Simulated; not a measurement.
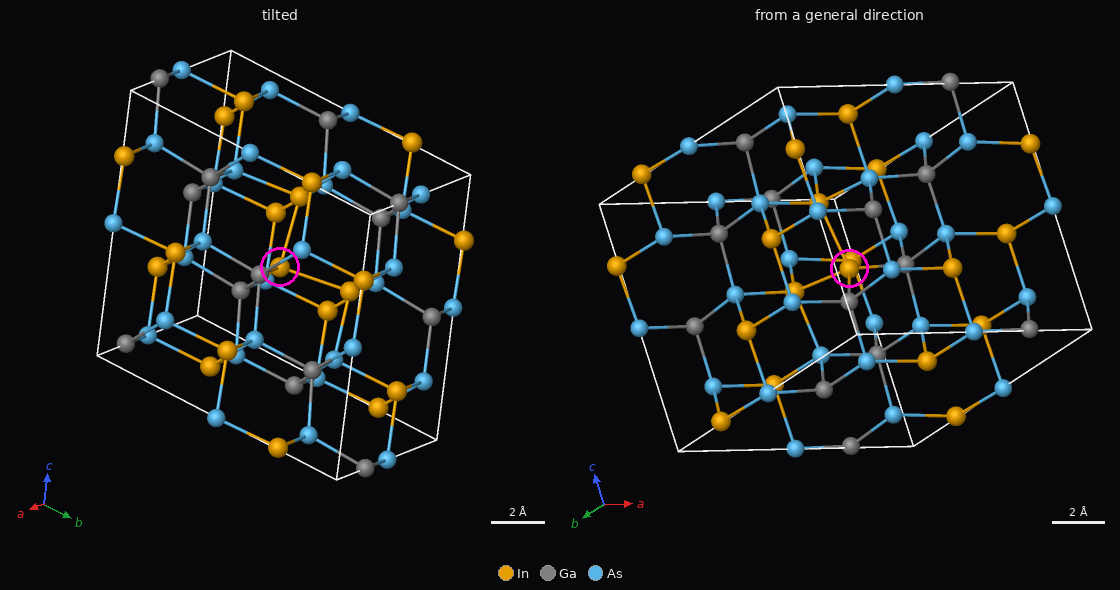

The crystal in a ball-and-stick representation, seen slightly off an axis and from a general direction. Thin lines show the supercell, with boundary atoms drawn in all their periodic places. The host is InGaAs$_{2}$, in a cell of 32 sites, and the cell is neutral. A ring marks the defect's site.

> Where does the cell differ from the host, and how?

Indium on an arsenic site (an antisite). It is bonded to two In and two Ga in a distorted tetrahedral arrangement (about 2.8 Å to In, 2.6 Å to Ga).

The atoms were relaxed in the host's cell with DFT PBE, scalar-relativistic, plane waves, PAW.

The PBE relaxation behind this (32 atoms in its input) took 12 min of wall time on 4 threads of Arm Neoverse V2, with a peak memory of 4.7 GiB. The machine was shared with other jobs. The program was a development build.
